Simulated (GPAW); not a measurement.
# Si (I4/mmm) in GPAW: notebook

The runs below take Si through single point, with PBE, r2SCAN.

All numbers are computed with GPAW 26.7.0; they aren't measurements. Logs are shortened: lines on timing, memory, paths and dates and some standing lists are left out, and cuts for length are marked. The log counts tension as positive stress, the text compression.

### 1 The crystal as given

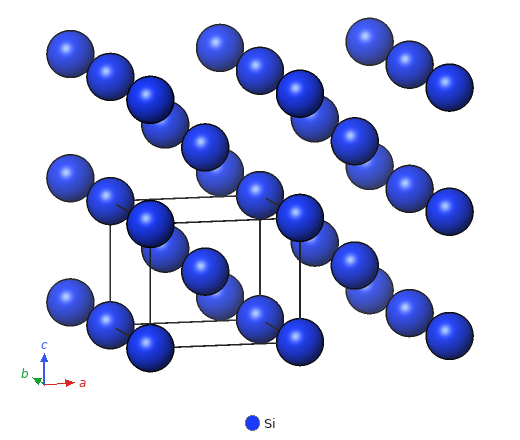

The structure, seen slightly off an axis (silicon blue).

This isn't the form of Si at room conditions, which is diamond.

### 2 Single point, PBE

Input file run.py:

```python
from ase.dft.bandgap import bandgap
from ase.io import read, write
from ase.units import GPa
from gpaw import GPAW, PW

atoms = read('Si.xyz')

calc = GPAW(mode=PW(450),
            xc='PBE',
            kpts={'size': (10, 10, 10), 'gamma': True},
            occupations={'name': 'fermi-dirac', 'width': 0.05},
            nbands=8,
            maxiter=120,
            txt='gpaw.txt')
atoms.calc = calc
energy = atoms.get_potential_energy()
forces = atoms.get_forces()
stress = atoms.get_stress()
calc.write('gs.gpw')
write('result.traj', atoms)
print(f'Energy: {energy:.6f} eV')
print('Forces (eV/A):')
print(forces.round(4))
print('Stress (GPa):', (stress / GPa).round(3))
print('Fermi level:', round(calc.get_fermi_level(), 4), 'eV')
print(f'Gap: {bandgap(calc)[0]:.4f} eV, direct: {bandgap(calc, direct=True)[0]:.4f} eV')
```

Input file Si.xyz:

```xyz
1
Lattice="-1.6269149300 1.6269149300 1.3203298500 1.6269149300 -1.6269149300 1.3203298500 1.6269149300 1.6269149300 -1.3203298500" Properties=species:S:1:pos:R:3 pbc="T T T"
Si     0.0000000000      0.0000000000      0.0000000000
```

Potentials or basis: GPAW PAW data sets (gpaw-data 1.2.1), pw.

On the command line:

```sh
$ OMP_NUM_THREADS=1 python run.py
```

gpaw.txt:

```text
__  _  _
 | _ |_)|_||  |
 |__||  | ||/\| - 26.7.0

Input parameters:
  mode=PW(ecut=450.00000000000006),
  kpts=MonkhorstPack(size=(10, 10, 10), gamma=True),
  maxiter=120,
  nbands=8,
  occupations=Occupations(name='fermi-dirac', width=0.05),
  xc=XC(name='PBE')

Diagonalizing LCAO Hamiltonian
Converting LCAO to pw mode

       Si

Atoms  # Å, Bohr magnetons
|   | symbol |        x |        y |        z |    initial magnetic moments |
|---|--------|----------|----------|----------|-----------------------------|
| 0 |     Si | 0.000000 | 0.000000 | 0.000000 | ( 0.0000,  0.0000,  0.0000) |

Unit cell  # Å
| periodic |         x |         y |         z |  lengths |     angles |
|----------|-----------|-----------|-----------|----------|------------|
|      yes | -1.626915 |  1.626915 |  1.320330 | 2.652730 | 104.343234 |
|      yes |  1.626915 | -1.626915 |  1.320330 | 2.652730 | 104.343234 |
|      yes |  1.626915 |  1.626915 | -1.320330 | 2.652730 | 120.300802 |

Number of symmetries: 16
Symmetry operations  # r_c * U_cc + t_c -> r_c
|    | kind |            matrix            |
|----|------|------------------------------|
|  0 |  σ   |  1, 1, 1,  0, 0,-1,  0,-1, 0 |
|  1 |  C4  |  1, 1, 1,  0, 0,-1, -1, 0, 0 |
|  2 |  E   |  1, 0, 0,  0, 1, 0,  0, 0, 1 |
|  3 |  σ   |  1, 0, 0,  0, 1, 0, -1,-1,-1 |
|  4 |  σ   |  0, 1, 0,  1, 0, 0,  0, 0, 1 |
|  5 |  C2  |  0, 1, 0,  1, 0, 0, -1,-1,-1 |
|  6 |  C2  |  0, 0, 1, -1,-1,-1,  1, 0, 0 |
|  7 |  S4  |  0, 0, 1, -1,-1,-1,  0, 1, 0 |
|  8 |  C4  |  0, 0,-1,  1, 1, 1,  0,-1, 0 |
|  9 |  σ   |  0, 0,-1,  1, 1, 1, -1, 0, 0 |
| 10 |  σ   |  0,-1, 0, -1, 0, 0,  1, 1, 1 |
| 11 |  C2  |  0,-1, 0, -1, 0, 0,  0, 0,-1 |
| 12 |  C2  | -1, 0, 0,  0,-1, 0,  1, 1, 1 |
| 13 |  i   | -1, 0, 0,  0,-1, 0,  0, 0,-1 |
| 14 |  S4  | -1,-1,-1,  0, 0, 1,  1, 0, 0 |
| 15 |  C2  | -1,-1,-1,  0, 0, 1,  0, 1, 0 |

BZ-sampling:
  Number of BZ points: 1000
  Number of IBZ points: 102

  Monkhorst-Pack size: [10, 10, 10]
  Monkhorst-Pack shift: [0.05, 0.05, 0.05]

K-points  # in reciprocal-cell coordinates
|     |                                coordinates |     weight |
|-----|--------------------------------------------|------------|
|   0 | (  0.00000000,   0.00000000,   0.00000000) | 0.00100000 |
|   1 | (  0.10000000,  -0.10000000,   0.00000000) | 0.00400000 |
|   2 | (  0.10000000,  -0.10000000,   0.10000000) | 0.00400000 |
|   3 | (  0.10000000,   0.00000000,   0.00000000) | 0.00800000 |
|   4 | (  0.10000000,   0.10000000,  -0.10000000) | 0.00200000 |
|   5 | (  0.20000000,  -0.20000000,   0.00000000) | 0.00400000 |
|   6 | (  0.20000000,  -0.20000000,   0.10000000) | 0.00800000 |
|   7 | (  0.20000000,  -0.20000000,   0.20000000) | 0.00400000 |
|   8 | (  0.20000000,  -0.10000000,   0.00000000) | 0.01600000 |
|   9 | (  0.20000000,  -0.10000000,   0.10000000) | 0.00800000 |
| ... |                                            |            |
| 101 | (  0.50000000,   0.50000000,   0.50000000) | 0.00100000 |

Plane wave coefficients: 312
Cutoff: 450.00000000000006 eV

Spin-components: 1 (collinear spins)
Bands:           8
Projectors:      5
Spin-degeneracy: 2
Datatype:        complex128

Parallelization:
  kpt:    1
  domain: 1
  band:   1

Density:
  Valence electrons: 4.0
  Components: 1
  Grid points: [14 14 14]
  Charge: 0.0  # |e|

Potential:
  Grid points: [14 14 14]

species:
  Si:
    name:    Silicon
    Z:       14.0
    valence: 4
    core:    10
    charge:  0.0  # [|e|]
    compensation charges:
      type: gauss
      rc: 0.33  # [Å]
      lmax: 2
    cutoffs:
      filter: 1.86  # [Å]
      core: 2.06  # [Å]
    projectors
    | kind |    occ | energy [eV] | rcut [Å] |
    |------|--------|-------------|----------|
    |   3s |  2.000 |     -10.812 |    1.058 |
    |   3p |  2.000 |      -4.081 |    1.058 |
    |    s |        |      16.399 |    1.058 |
    |    p |        |      23.130 |    1.058 |
    |    d |        |       0.000 |    1.058 |

    Using partial waves for Si as LCAO basis

Reference energy: -7886.344250  # eV

eigensolver:
  PPCG
  Converge bands: occupied
  niter=2

density mixing:
  MSR1-Mixer
  Pratt-step length: 0.05
  Maximum mixing coefficient: 0.75
  Old densities: 10
  SVD Regularization: 0.005
  Good broyden scale: 1.0
  Trust region scale: 1.0
  Backstep threshold: 4.0
  History deletion threshold: 6.0
  Fourier metric: weight=20.0, sigma=0.015

occupation numbers:
  Fermi-Dirac:
    width: 0.0500  # eV

poisson solver:
  ecut: 3600.0000000000005  # eV

xc functional:
  name: PBE with 2 nearest neighbor stencil

convergence criteria:
- Maximum [total energy] change in last 3 cyles: 0.0005 eV / valence electron
- Maximum integral of absolute [dens]ity change: 0.0001 electrons / valence electron
- Maximum integral of absolute [eigenst]ate change: 4e-08 eV^2 / valence electron
maximum number of iterations: 120

SCF iterations
|iter     | |      energy | eigst |  dens |
|---------|-|-------------|-------|-------|
|iter:   1| |   -4.912998 | +0.04 |       |
|iter:   2| |   -4.914409 | -3.17 | -1.19 |
|iter:   3| |   -4.918965 | -3.47 | -1.21 |
|iter:   4| |   -4.919612 | -4.19 | -1.74 |
|iter:   5| |   -4.919620c| -6.12 | -2.79 |
|iter:   6| |   -4.919621c| -7.10 | -3.31 |
|iter:   7| |   -4.919621c| -8.32c| -4.53c|

Converged in 7 steps
Energy contributions relative to reference atoms: (reference = -7886.344250)

Energy contributions:
  Kinetic:           5.127381
  Coulomb:          -3.182291
  Zero:             -0.023150
  External:          0.000000
  Xc:               -6.839600
  Entropy:          -0.003922
  Spinorbit:         0.000000
  ----------------------------
  Free energy:      -4.921581
  Extrapolated:     -4.919621

dipole moment: (-3.551348, -3.551348, -2.882112)  # |e|*Ang

Fermi level: 9.814
Eigenvalues  # (at kpt = [0.000, 0.000, 0.000])
| band index |      eig [eV] | occ [0-2] |
|------------|---------------|-----------|
|          0 |        -4.901 |     2.000 |
|          1 |        19.430 |     0.000 |
|          2 |        20.040 |     0.000 |
|          3 |        20.040 |     0.000 |
|          4 |        22.872 |     0.000 |
|          5 |        23.800 |     0.000 |
|          6 |        25.140 |     0.000 |
|          7 |        25.140 |     0.000 |

No gap
No difference between direct/indirect transitions

Forces  # eV/Ang
|       x |       y |       z |
|---------|---------|---------|
| 0.00000 | 0.00000 | 0.00000 |  # Si   0

Stress tensor  # eV/Ang^3
|         x |         y |         z |
|-----------|-----------|-----------|
| -0.030612 |  0.000000 | -0.000000 |
|  0.000000 | -0.030612 |  0.000000 |
| -0.000000 |  0.000000 | -0.021220 |

# Writing to gs.gpw (mode='')
```

Wall time 6 s (1 thread of Arm Neoverse V1, shared host); peak memory 0.12 GiB.

What came out:

```
Free energy            : -4.9216 eV
Pressure               : 4.4 GPa
Band gap on the k mesh : none (metal or under the smearing width)
```

Caveat: the cutoff is short for stress and forces, so pressures can be off by a GPa or more.

### 3 Single point, r2SCAN

run.py: that of step 2 with these lines changed.

```diff
@@ -1,3 +1,4 @@
 from ase.dft.bandgap import bandgap
-from ase.io import read, write
+from ase.io import write
+from ase.spacegroup import crystal
 from ase.units import GPa
@@ -5,6 +6,11 @@
 
-atoms = read('Si.xyz')
+# Si 2a
+atoms = crystal(['Si'],
+                basis=[[0.0, 0.0, 0.0]],
+                spacegroup=139, setting=1,  # I4/mmm
+                cellpar=[3.25382986, 3.25382986, 2.6406597, 90.0, 90.0, 90.0],
+                primitive_cell=True)
 
 calc = GPAW(mode=PW(450),
-            xc='PBE',
+            xc='MGGA_X_R2SCAN+MGGA_C_R2SCAN',
             kpts={'size': (10, 10, 10), 'gamma': True},
```

Potentials or basis: GPAW PAW data sets (gpaw-data 1.2.1), pw.

On the command line:

```sh
$ OMP_NUM_THREADS=1 python run.py
```

Wall time 22 s (1 thread of Arm Neoverse V1, shared host); peak memory 0.14 GiB.

It converged, with:

```
Free energy            : -7.9840 eV
Pressure               : 1.1 GPa
Band gap on the k mesh : none (metal or under the smearing width)
```

Stress tensor (GPa, compression positive):
```
 2.39  0.00  0.00
 0.00  2.39  0.00
 0.00  0.00 -1.50
```

Levels at points of the mesh, in eV from the Fermi level:
```csv
k point,band 1,band 2,band 3,band 4,band 5
"(0.00, 0.00, 0.00)",-15.61,10.14,10.93,10.93,13.94
"(0.50, 0.00, 0.50)",-6.90,-6.30,5.20,6.61,7.17
"(0.50, 0.50, 0.00)",-8.96,-7.90,9.84,12.22,12.57
"(0.50, 0.50, 0.50)",-2.58,-2.58,-1.31,1.28,4.58
```

Caveat: the cutoff is short for stress and forces, so pressures can be off by a GPa or more; the PAW data sets were made with another functional, which shifts forces and pressure a little.
